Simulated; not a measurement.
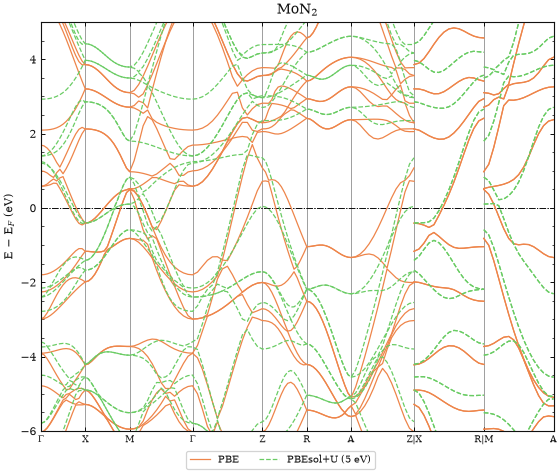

Band structures of MoN2, space group P4/mbm (No. 127), 6 atoms in the cell (a = 4.348 Å, c = 2.767 Å (tetragonal axes)), by two methods on the same cell. Each is counted from its own Fermi level.

Question: How do the methods compare?

Answer: Both give a metal. Levels within 1 eV of the Fermi level in either run differ by 0.32 eV on average and by 1.14 eV at most (between Z and R).

Settings. PBE: built-in PAW, no spin polarisation, no spin-orbit coupling, 6×6×10 k mesh, 420 eV cutoff, Fermi-Dirac smearing of 0.05 eV. PBEsol+U (5 eV): Mo d U = 5 eV, built-in PAW, no spin polarisation, no spin-orbit coupling, 6×6×10 k mesh, 420 eV cutoff, Fermi-Dirac smearing of 0.05 eV.

Bands are joined in order of energy. The cell is at −9 GPa in PBEsol+U (5 eV) and −4 GPa in PBE. The k mesh is thin for a metal, so its Fermi level is uncertain. Most measured crystals of this composition in the Crystallography Open Database have another space group (No. 160). PBEsol+U (5 eV): u without spin polarisation on a metal has little footing. PBEsol+U (5 eV): the PAW data sets were made with another functional.

Wall time of the runs with 6 atoms in the input: PBE band structure, 8.4 s on 2 threads of AMD EPYC 7R43 (Zen 3); PBEsol+U band structure, 9 s on 2 threads of Arm Neoverse V1. Each time covers all that its run computed. The hosts were shared, so the times are rough. The program was a development build.
